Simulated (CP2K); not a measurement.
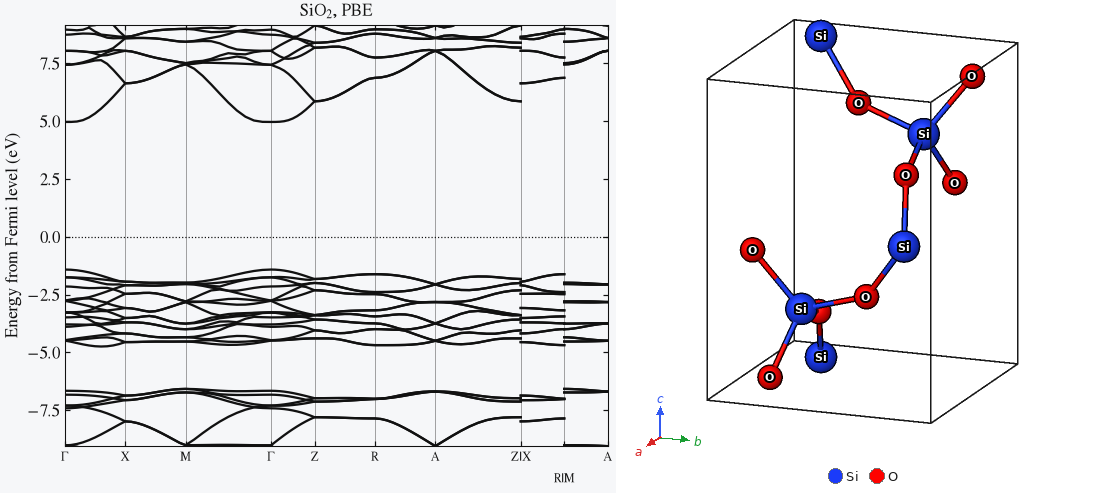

Band structure, beside the structure. Energies are counted from the Fermi level.

System: SiO$_{2}$, space group P4_32_12 (No. 96), 12 atoms in the cell.

Space group P4_32_12 (No. 96). a = 4.976 Å, b = 4.976 Å, c = 6.901 Å, α = 90.00°, β = 90.00°, γ = 90.00°
```
atom  site  symmetry       x       y       z
  Si    4a       ..2  0.8032  0.8032  0.5000
   O    8b         1  0.7618  0.1104  0.4320
```

CP2K; PBE, POTENTIAL_UZH Si GTH-PBE-q4, O GTH-PBE-q6; DZVP-MOLOPT-PBE-GTH basis, no spin polarisation, no spin-orbit coupling, 4×4×3 k mesh, Fermi-Dirac smearing of 0.05 eV.

Q: Metal, semiconductor or insulator, and what is the gap?

A: The material is gapped. The gap along this path is 6.38 eV and direct: both edges lie at Γ.

Q: How many bands meet at the valence-band top?

A: The top valence level at Γ is a single band, not degenerate (spin aside).

Q: How much do the top valence band and the lowest conduction band disperse along the path?

A: The top valence band spans 0.6 eV and the lowest conduction band 3.1 eV.

Q: What are the direct gaps at Z, Γ and R?

A: The direct gaps are 7.68 eV at Z, 6.38 eV at Γ and 8.49 eV at R.

The basis of atomic orbitals isn't converged, which shifts gaps and empty levels. LDA, GGA and most meta-GGA functionals understate gaps. The cell is at 5 GPa in this functional. The usual form of SiO2 is α-quartz.

The PBE band structure behind this (12 atoms in its input) needed 27 s on 2 MPI ranks of Arm Neoverse V1. Command: `OMP_NUM_THREADS=1 mpirun -n 2 cp2k.psmp -i sio2_bands.inp -o sio2_bands.out`. The host was shared, so the time is rough.
